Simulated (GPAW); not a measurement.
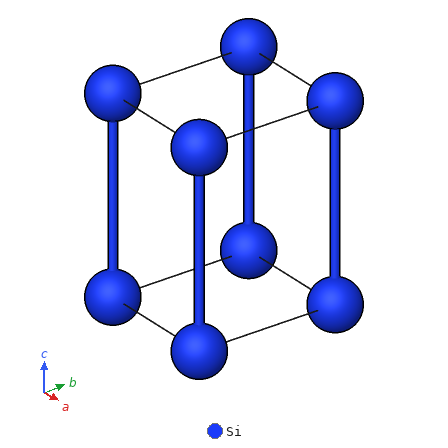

System: Si, space group P6/mmm (No. 191). The picture shows the conventional cell.

The given structure:
```yaml
crystal:
  lattice:
    - [2.62054, 0.00000, 0.00000]
    - [-1.31027, 2.26946, 0.00000]
    - [0.00000, 0.00000, 2.46635]
  atoms:
    - { symbol: Si, position: [0.00000, 0.00000, 0.00000] }
```

Method: PAW DFT in plane waves, on a grid or in atomic orbitals, no spin polarisation; energies at scaled volumes of the given cell, shape and fractions fixed, counted from the fit's minimum, third-order Birch-Murnaghan fit (GPAW 26.7.0). Level: r2SCAN.

- k mesh: 12×12×11
- occupations: Fermi–Dirac
- smearing width: 0.05 eV
- potentials: GPAW PAW data sets (gpaw data 1.2.1)
- wave cutoff: 600 eV
- program settings: basis pw

Predict the energy and pressure against volume. The volume takes the values 13.79, 14.08, 14.37, 14.67, 14.96, 15.25, 15.55 Å³/atom.

A third-order Birch–Murnaghan fit gives V0 = 14.97 Å³/atom, B0 = 113 GPa and B′ = 4.5. The energy is 38.66 meV/atom at volume 13.79 Å³/atom and 7.27 meV/atom at 15.55 Å³/atom; the lowest computed point is at volume 14.96 Å³/atom (0.00 meV/atom). The pressure falls from 11.26 GPa at volume 13.79 Å³/atom to −3.93 GPa at 15.55 Å³/atom, and changes sign near 14.97 Å³/atom.

```tsv
volume (Å³/atom)	energy (meV/atom)	pressure (GPa)
13.79	38.66	11.26
14.08	21.07	7.99
14.37	9.15	5.07
14.67	2.30	2.44
14.96	0.00	0.08
15.25	1.80	-2.03
15.55	7.27	-3.93
```

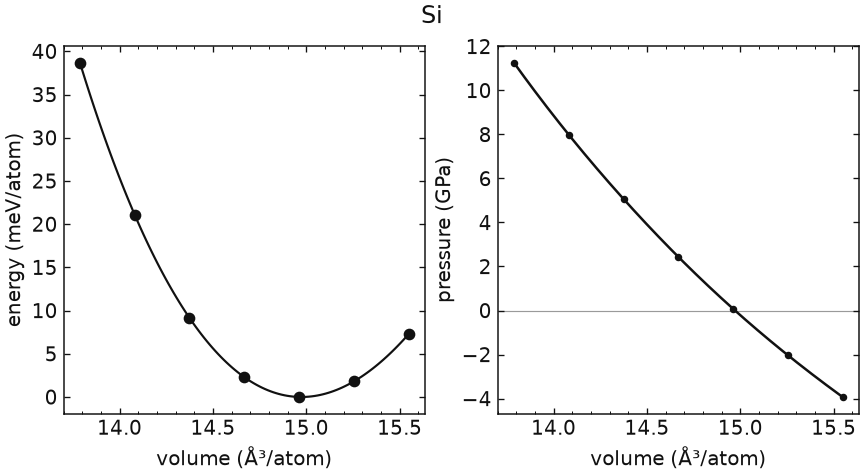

Note: the atomic fractions, and in a volume scan the shape, are frozen while scaling, which makes layered, chain and framework solids too stiff.

Time and hardware: the r2SCAN equation of state behind this needed 67 s of wall time on 4 MPI ranks of Arm Neoverse V1. The host was shared with other jobs, which can slow a run.
